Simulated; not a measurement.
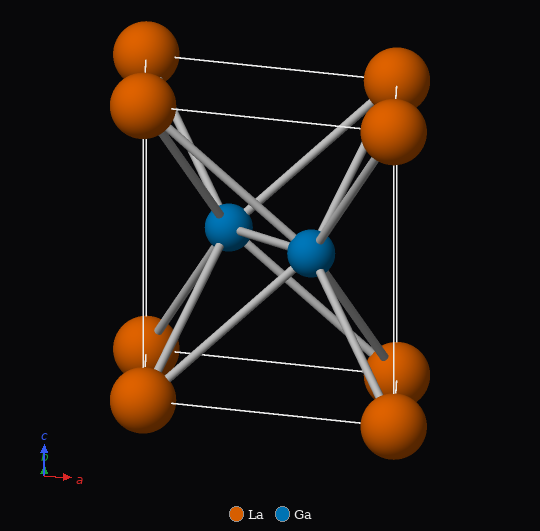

LaGa2, space group P6/mmm (No. 191), a = 4.309 Å, b = 4.309 Å, c = 4.425 Å, α = 90.00°, β = 90.00°, γ = 120.00°

| site | Wyckoff | x | y | z |
| --- | --- | --- | --- | --- |
| La | 1a | 0.0000 | 0.0000 | 0.0000 |
| Ga | 2d | 0.6667 | 0.3333 | 0.5000 |

Origin: a calculation's input that goes back to an entry of the Crystallography Open Database (an earlier step may have relaxed or displaced it).

### How is the cell volume shared among the sites in a plain Voronoi partition?

| site | faces above 1 % of the sphere | volume (Å³) | solid angle by neighbour (%) |
| --- | --- | --- | --- |
| La | 12 | 28.17 | Ga 93 La 7 |
| Ga | 9 | 21.49 | Ga 53 La 47 |

Weighted by multiplicity the volumes add up to the cell volume, 71.2 Å³.

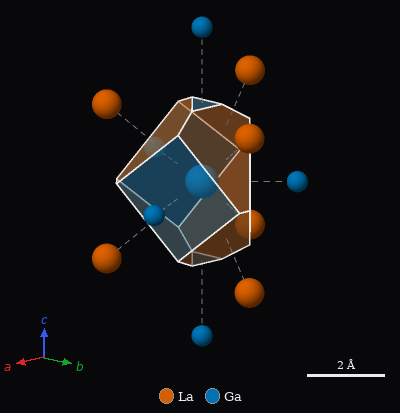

The computed Voronoi cell of Ga, with the neighbours that bound it.

The run behind this (3 atoms in its input) needed 44 s of wall time on one thread (processor not recorded). The program was a development build.
